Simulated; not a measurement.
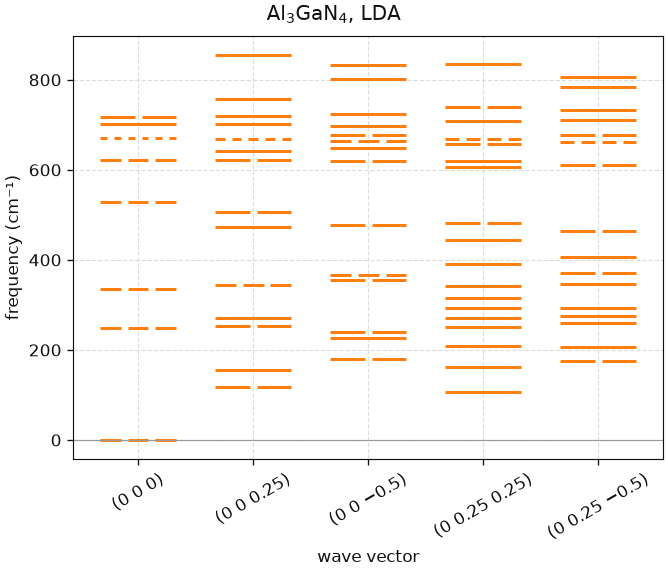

Plotted: phonon frequencies at several wave vectors (in fractions of the reciprocal vectors of the given cell) for Al₃GaN₄, space group P-43m (No. 215). Imaginary frequencies are drawn as negative.

The given structure:
```
CELL_PARAMETERS angstrom
4.37022 0.00000 0.00000
0.00000 4.37022 0.00000
0.00000 0.00000 4.37022
ATOMIC_POSITIONS crystal
Al 0.50000 0.50000 0.00000
Al 0.50000 0.00000 0.50000
Al 0.00000 0.50000 0.50000
Ga 0.00000 0.00000 0.00000
N 0.74489 0.74489 0.25511
N 0.74489 0.25511 0.74489
N 0.25511 0.74489 0.74489
N 0.25511 0.25511 0.25511
```

How it was computed, with an electronic-structure code: harmonic phonon frequencies at the irreducible points of a q mesh with atoms at rest in the given cell, q in fractions of the reciprocal cell vectors, no long-range term at q = 0, imaginary frequencies are negative, the first points where there are many; plane waves with PAW datasets. Level: LDA, no spin polarisation.

wave cutoff 420 eV; k mesh 8×8×8; occupations fixed; pressure 0 GPa; phonon method linear response; q mesh 4×4×4.

What do the frequencies say about stability?

No frequency is imaginary, so the structure is stable to these displacements at the wave vectors computed.

Where does the highest mode lie?

The highest mode among the wave vectors computed lies at 855.5 cm⁻¹, at (0 0 0.25) (at the zone centre itself the field of polar modes is left out).

Keep in mind: phonon interpolation lacks quadrupole term.

Cost: the LDA phonon run behind this took 27 min of wall time on 4 threads of virtual AMD Turin (Zen 5), with a peak memory of 3.2 GiB. Command: `dft run input.yaml --threads 4 --pin off --max-ram 12288MiB --backend cpu --events-out ev --progress --plain --runs-dir out`. The host was shared, and the program was a development build.
